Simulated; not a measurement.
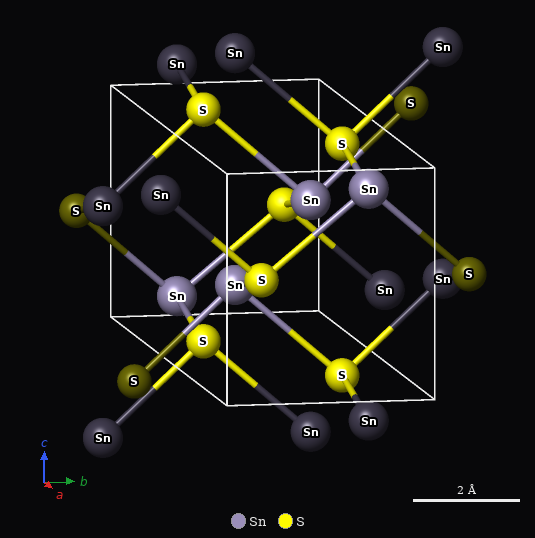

We look at a ball-and-stick model of the crystal slightly off an axis. The wireframe shows the conventional unit cell. The bonded neighbours beyond the faces are included, in fainter colours.

SnS, space group Pnma (No. 62), a = 11.446 Å, b = 4.023 Å, c = 4.454 Å, α = 90.00°, β = 90.00°, γ = 90.00°. Source of the structure: a structure as deposited in the Crystallography Open Database. Earlier steps of the study may have refined or changed the cell and positions. A calculation with the program used it as input.

This one geometry was computed with an electronic-structure code (DFT, plane waves, PAW) at four levels of theory: r2SCAN, PBE, LDA and PBE with spin-orbit coupling.

> Which level gives the highest pressure at this volume, and what does that say about its equilibrium volume?

Highest: PBE (0.0 GPa) and PBE with spin-orbit coupling (0.0 GPa), which points to the largest equilibrium volume. Lowest, with the smallest volume: LDA (-4.3 GPa). Levels within 0.5 GPa of each other can't be told apart.

> How does the band gap change with the level of theory?

LDA: a gap of 0.90 eV, indirect; PBE with spin-orbit coupling: a gap of 0.92 eV, indirect; PBE: a gap of 0.95 eV, indirect; r2SCAN: a gap of 1.17 eV, indirect.

> Collect the results in a table.

| level | cutoff (eV) | k-mesh of the run's cell | gap (eV) | pressure (GPa) |
| --- | --- | --- | --- | --- |
| r2SCAN | 500 | 4×8×6 | 1.17 | -1.2 |
| PBE | 420 | 4×8×6 | 0.95 | 0.0 |
| LDA | 420 | 4×8×6 | 0.90 | -4.3 |
| PBE with spin-orbit coupling | 420 | 4×8×6 | 0.92 | 0.0 |

Gaps are taken on the k-mesh, the band path or extra points of each run.

Wall-clock times with 8 atoms in the input: PBE single point, 2.5 min; LDA single point, 2.7 min; r2SCAN single point, 3.8 min; PBE single point with spin-orbit coupling, 7 min. They ran on 2 threads of Intel Xeon Platinum 8259CL (Skylake/Cascade Lake). Launch command: `dft run input.yaml --threads 2 --pin off --max-ram 5120MiB --backend cpu --events-out ev --progress --plain --runs-dir out`. This isn't a like-for-like benchmark. The hosts were shared with other jobs. The program was a development build.
